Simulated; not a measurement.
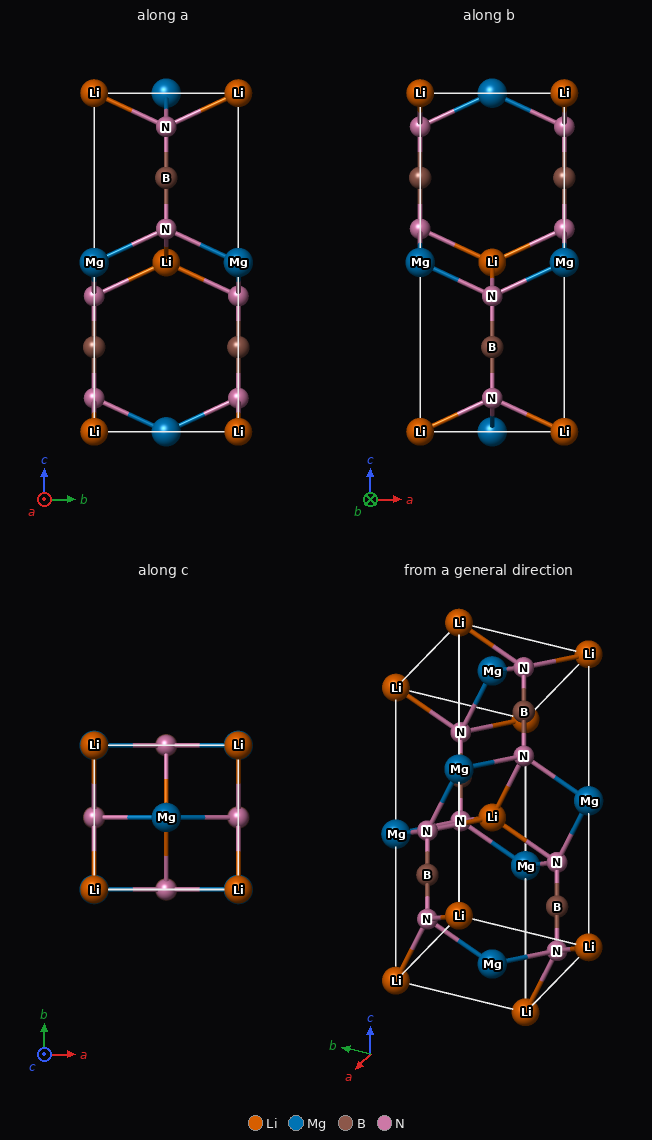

The figure gives a ball-and-stick picture of the atoms, viewed along the a axis, along the b axis, along the c axis and from a general direction. The frame is the conventional unit cell; atoms at its boundary are shown with their periodic copies.

The cell measures a = 3.770 Å, b = 3.770 Å, c = 8.857 Å, α = 90.00°, β = 90.00°, γ = 90.00°.

Determine the stoichiometry.

Answer. LiMgBN2. The cell holds 2 Li, 2 Mg, 2 B, 4 N, counting shared atoms by their share.

State the lattice type.

Answer. Body-centred tetragonal.

What is the Hermann-Mauguin symbol of the space group?

Answer. I-4m2 (No. 119), with Li on 2a, Mg on 2b, B on 2d and N on 4f.

What is B bonded to?

Answer. Each B has two N in a linear arrangement at about 1.3 Å.

Describe the connectivity.

Answer. The bonds build a three-dimensional framework.

The structure comes from a structure listed in the Materials Project. Earlier steps of the study may have refined or changed the cell and positions. The program was used for an electronic-structure calculation on it.

The PBE single point behind this (5 atoms in its input) took 1.9 s of wall time on 4 threads of Intel Xeon Platinum 8488C (Sapphire Rapids), with a peak memory of 0.46 GiB. The host was shared with other jobs. The program was a development build.
